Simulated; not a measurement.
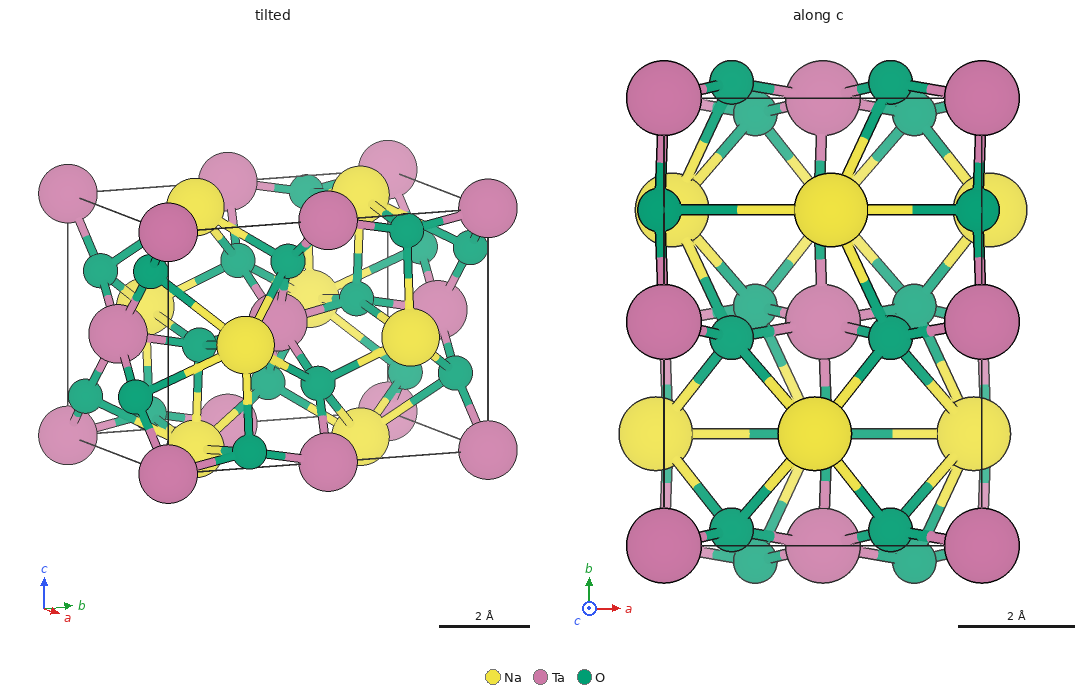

Crystal structure, ball-and-stick style, seen slightly off an axis and along the c axis. The edges of the conventional unit cell are marked.

NaTaO3, space group Pnma (No. 62), a = 5.521 Å, b = 7.772 Å, c = 5.455 Å, α = 90.00°, β = 90.00°, γ = 90.00°. Its origin is a structure listed in the Materials Project. Earlier steps of the study may have refined or changed the cell and positions. It was run through an electronic-structure code as a DFT input.

This one geometry was computed with an electronic-structure code (DFT, plane waves, PAW) at five levels of theory: HSE06, PBE with spin-orbit coupling, PBE, PBE0 and r2SCAN. It was relaxed beforehand with r2SCAN.

> Which level gives the highest pressure at this volume, and what does that say about its equilibrium volume?

Highest: PBE with spin-orbit coupling (5.2 GPa) and PBE (5.4 GPa), which points to the largest equilibrium volume. Lowest, with the smallest volume: HSE06 (-0.7 GPa) and PBE0 (-0.7 GPa). Levels within 0.5 GPa of each other can't be told apart.

> How does the band gap change with the level of theory?

PBE with spin-orbit coupling: a gap of 2.70 eV, indirect, though the smallest direct gap is only 5 meV larger; PBE: a gap of 2.81 eV, indirect, though the smallest direct gap is only 3 meV larger; r2SCAN: a gap of 3.23 eV, indirect, though the smallest direct gap is only 3 meV larger; HSE06: a gap of 4.20 eV, indirect, though the smallest direct gap is only 2 meV larger; PBE0: a gap of 4.96 eV, indirect, though the smallest direct gap is only 3 meV larger.

> Collect the results in a table.

| level | cutoff (eV) | k-mesh of the run's cell | gap (eV) | pressure (GPa) |
| --- | --- | --- | --- | --- |
| HSE06 | 420 | 4×2×4 | 4.20 | -0.7 |
| PBE with spin-orbit coupling | 420 | 6×4×6 | 2.70 | 5.2 |
| PBE | 420 | 6×4×6 | 2.81 | 5.4 |
| PBE0 | 420 | 4×2×4 | 4.96 | -0.7 |
| r2SCAN | 500 | 6×4×6 | 3.23 | 0.0 |

Gaps are taken on the k-mesh, the band path or extra points of each run.

Cost: 5 timed runs behind this (inputs of 20 atoms) took 39 s to 4.4 min of wall time each (median 67 s), on one NVIDIA H100 GPU, with 2 threads of AMD EPYC 7R13 (Zen 3). Among them: PBE band structure, 39 s; r2SCAN single point, 67 s; PBE0 single point, 2.8 min; HSE06 single point, 4.4 min. This isn't a like-for-like benchmark. The hosts were shared, so the times are rough. The program was a development build.
